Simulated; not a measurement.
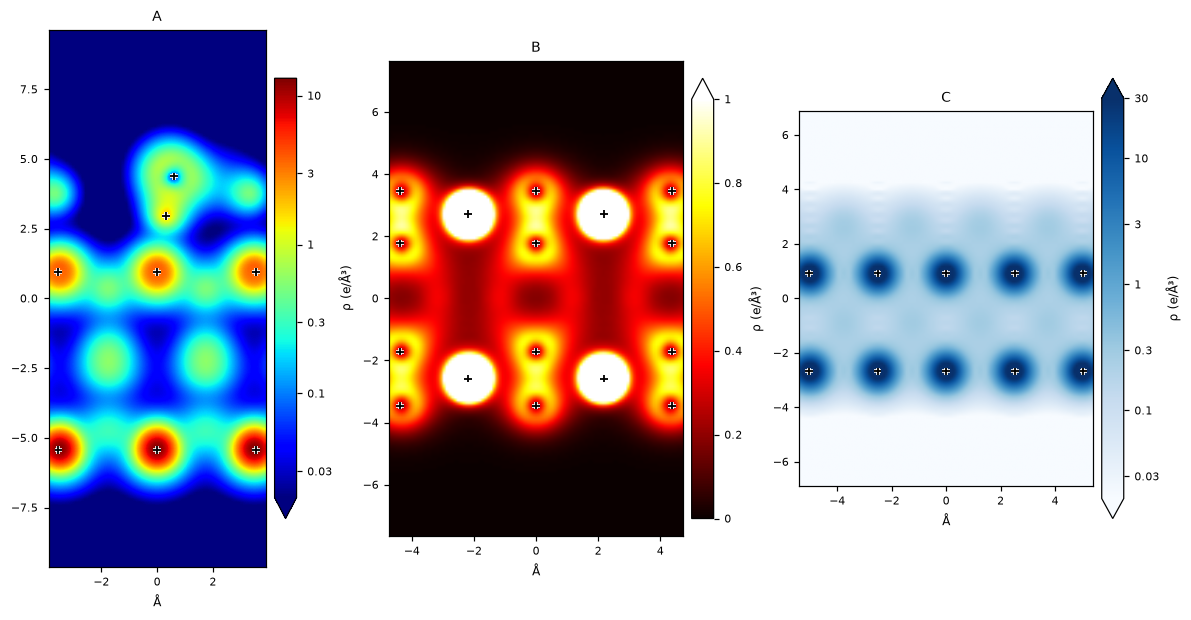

The valence charge density (pseudo) of 3 systems, each on a plane through atoms (crosses mark nuclei in the plane).

Theory: DFT PBE+D3(BJ), scalar-relativistic, plane waves, PAW.

System 1: TiB₂ (slab), the (110) plane of the calculation cell, a cut from vacuum to vacuum. Not relaxed (largest force component 1.1 eV/Å); computed without spin polarisation.

```yaml
crystal:
  lattice:
    - [6.00746, 0.00000, 0.00000]
    - [0.00000, 6.36331, 0.00000]
    - [0.00000, 0.00000, 25.16301]
  atoms:
    - { symbol: B, position: [0.50000, 0.25000, 0.31793] }
    - { symbol: B, position: [0.50000, 0.75000, 0.31793] }
    - { symbol: B, position: [0.00000, 0.25000, 0.31793] }
    - { symbol: B, position: [0.00000, 0.75000, 0.31793] }
    - { symbol: Ti, position: [0.25000, 0.00000, 0.35239] }
    - { symbol: Ti, position: [0.25000, 0.50000, 0.35239] }
    - { symbol: Ti, position: [0.75000, 0.00000, 0.35239] }
    - { symbol: Ti, position: [0.75000, 0.50000, 0.35239] }
    - { symbol: B, position: [0.50000, 0.25000, 0.38685] }
    - { symbol: B, position: [0.50000, 0.75000, 0.38685] }
    - { symbol: B, position: [0.00000, 0.25000, 0.38685] }
    - { symbol: B, position: [0.00000, 0.75000, 0.38685] }
    - { symbol: B, position: [0.75000, 0.25000, 0.42131] }
    - { symbol: B, position: [0.75000, 0.75000, 0.42131] }
    - { symbol: B, position: [0.25000, 0.25000, 0.42131] }
    - { symbol: B, position: [0.25000, 0.75000, 0.42131] }
    - { symbol: Ti, position: [0.50000, 0.00000, 0.45636] }
    - { symbol: Ti, position: [0.50002, 0.50001, 0.45635] }
    - { symbol: Ti, position: [0.99999, 0.00000, 0.45636] }
    - { symbol: Ti, position: [0.99997, 0.50000, 0.45635] }
    - { symbol: B, position: [0.75000, 0.25000, 0.49094] }
    - { symbol: B, position: [0.74999, 0.75001, 0.49095] }
    - { symbol: B, position: [0.24999, 0.25000, 0.49093] }
    - { symbol: B, position: [0.24999, 0.75001, 0.49092] }
    - { symbol: B, position: [0.99999, 0.25000, 0.52536] }
    - { symbol: B, position: [0.00000, 0.75000, 0.52536] }
    - { symbol: B, position: [0.49998, 0.25005, 0.52535] }
    - { symbol: B, position: [0.49998, 0.74998, 0.52535] }
    - { symbol: Ti, position: [0.74994, 0.99999, 0.56306] }
    - { symbol: Ti, position: [0.75001, 0.50002, 0.56299] }
    - { symbol: Ti, position: [0.25002, 0.00002, 0.56297] }
    - { symbol: Ti, position: [0.24994, 0.49999, 0.56293] }
    - { symbol: B, position: [0.00010, 0.25011, 0.59217] }
    - { symbol: B, position: [0.00024, 0.74995, 0.59216] }
    - { symbol: B, position: [0.49981, 0.25019, 0.59215] }
    - { symbol: B, position: [0.49964, 0.74982, 0.59214] }
```

System 2: Cu (slab), the (100) plane of the calculation cell, a cut from vacuum to vacuum. Computed without spin polarisation.

```xyz
16
Lattice="5.0394 0.0000 0.0000 0.0000 5.0394 0.0000 0.0000 0.0000 21.3451" Properties=species:S:1:pos:R:3 pbc="T T T"
Cu    1.2598    1.2598    7.9999
Cu    1.2598    3.7795    7.9999
Cu    3.7795    1.2598    7.9999
Cu    3.7795    3.7795    7.9999
Cu    2.5197    2.5197    9.7816
Cu    2.5197    0.0000    9.7816
Cu    0.0000    2.5197    9.7816
Cu    0.0000    0.0000    9.7816
Cu    3.7795    3.7795   11.6010
Cu    3.7795    1.2598   11.6010
Cu    1.2598    3.7795   11.6010
Cu    1.2598    1.2598   11.6010
Cu    0.0000    0.0000   13.3686
Cu    0.0000    2.5197   13.3686
Cu    2.5197    0.0000   13.3686
Cu    2.5197    2.5197   13.3686
```

System 3: In₆PH₃N₆ (slab), the (11̄0) plane of the calculation cell, a cut from vacuum to vacuum. Not relaxed (largest force component 1.1 eV/Å).

```xyz
32
Lattice="7.0903 0.0000 0.0000 -3.5451 6.1404 0.0000 0.0000 0.0000 26.5905" Properties=species:S:1:pos:R:3 pbc="T T T"
In   -1.7725    5.1169    8.0000
In    0.0000    2.0468    8.0000
In    1.7726    5.1169    8.0000
In    3.5452    2.0468    8.0000
N     1.7725    1.0234    8.7236
N     0.0000    4.0936    8.7236
N     5.3177    1.0234    8.7236
N     3.5451    4.0936    8.7236
In    0.0000    4.0936   10.8947
In    1.7725    1.0234   10.8947
In    3.5451    4.0936   10.8947
In    5.3177    1.0234   10.8947
N     0.0077    6.1351   11.5358
N     1.7655    3.0750   11.5642
N     7.0822    0.0034   11.5637
N    -1.7657    3.0667   11.5395
In    1.8318    3.0274   13.7949
In    3.5072    0.0260   13.8016
In    5.2695    3.0887   13.8159
In   -3.4917    6.1086   13.7864
N     1.7733    5.1105   14.3839
N     3.5633    2.0296   14.3799
N    -1.7545    5.1072   14.3663
N    -0.0049    2.0446   14.3701
P    -1.5886    5.7152   17.8058
H    -1.6325    5.3974   16.3867
H    -0.1618    5.6191   17.8875
H     1.7709    5.1066   15.4121
P     1.7759    1.7738   17.4769
H     3.1281    2.1267   17.1972
H     1.8287    2.1394   18.8567
H     0.0464    2.0469   15.3999
```

Which map belongs to which system?

Answer. Panel A is system 3, In₆PH₃N₆: the plane holds In, N, P and H. P–H (1.45 Å): ρ is about 1.1 e/Å³ halfway. Panel B is system 1, TiB₂: the plane holds B and Ti. B–B (1.68 Å): ρ is about 0.88 e/Å³ halfway. Panel C is system 2, Cu: the plane holds Cu. Cu–Cu (2.52 Å): ρ at the midpoint is about 0.32 e/Å³.

Wall time of the runs: PBE+D3(BJ) relaxation (16 atoms), 17 s on 8 threads; PBE+D3(BJ) single point (2 runs, 32 to 36 atoms), 26 s each on 4 threads. They ran on various Arm Neoverse and Intel Xeon processors. Launch command of the longest: `dft run input.yaml --threads 4 --pin off --max-ram 12288MiB --backend cpu --events-out ev --progress --plain --runs-dir out`. This isn't a like-for-like benchmark. The hosts were shared with other jobs. The program was a development build.
